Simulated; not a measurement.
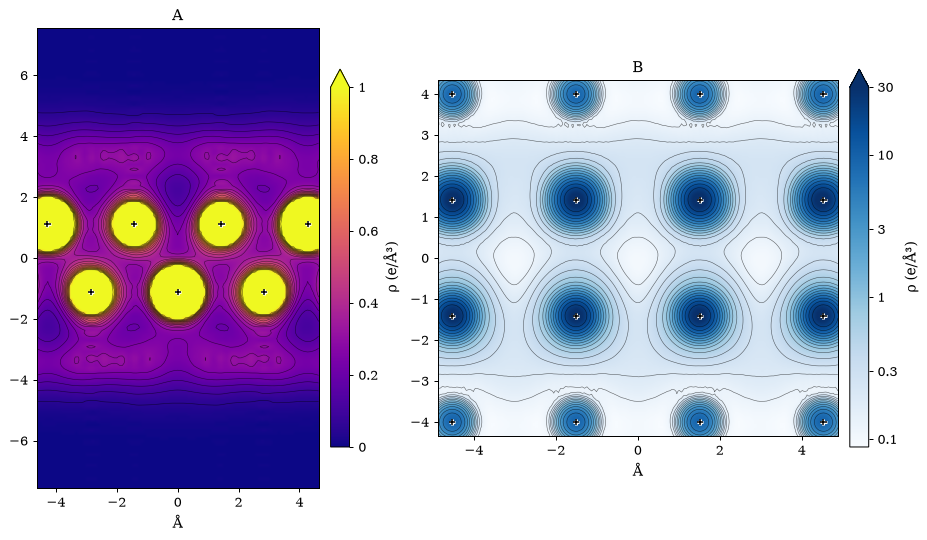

The valence pseudo-density of 2 systems, each on a plane through atoms (crosses mark nuclei in the plane).

Method: DFT PBEsol, scalar-relativistic, plane waves, PAW.

System 1: LiFeAs, the (010) plane of the conventional cell. Space group I4mm; a cell that goes back to a database of computed crystals (as listed there, or changed since), not necessarily the ambient phase; not relaxed (largest force 0.3 eV/Å); computed pressure about −6 GPa in this cell; the program warned that a starting moment wasn't kept; spin-polarised, but the moments vanished.

System 2: TaGe$_{2}$ (slab), the (110) plane of the calculation cell, a cut from vacuum to vacuum. Not relaxed (largest force 1.6 eV/Å).

```xyz
12
Lattice="4.9399 0.0000 0.0000 -2.4699 4.2781 0.0000 0.0000 0.0000 21.7335" Properties=species:S:1:pos:R:3 pbc="T T T"
Ta    1.2350    2.1390    7.5000
Ge   -1.2547    3.5764    7.5000
Ge    3.7246    0.7016    7.5000
Ta   -1.2350    2.1390    9.7444
Ge    1.2546    3.5764    9.7444
Ge    1.2153    0.7016    9.7444
Ta    2.4699    0.0000   11.9890
Ge    2.4700    2.8747   11.9890
Ge    0.0000    1.4033   11.9890
Ta    1.2350    2.1390   14.2335
Ge   -1.2547    3.5764   14.2335
Ge    3.7246    0.7016   14.2335
```

**Match each panel to its system.**

Panel A is system 2, TaGe$_{2}$: the plane holds Ta and Ge. Ge–Ge (2.65 Å): the density is about 0.34 e/Å³ at the midpoint. Panel B is system 1, LiFeAs: the plane holds Li, Fe and As. Li–Fe (2.58 Å): ρ is about 0.23 e/Å³ halfway.

Run times: of two timed runs behind this (PBEsol single point; inputs of 3 to 12 atoms), the shorter took 2.3 min of wall time and the longer 3 min, on one thread of Intel Xeon 6975P-C (Granite Rapids), where recorded. Launch command of the longer: `dft run input.yaml --threads 1 --pin off --max-ram 3072MiB --backend cpu --events-out ev --progress --plain --runs-dir out`. Some hosts were shared, and the program was a development build.
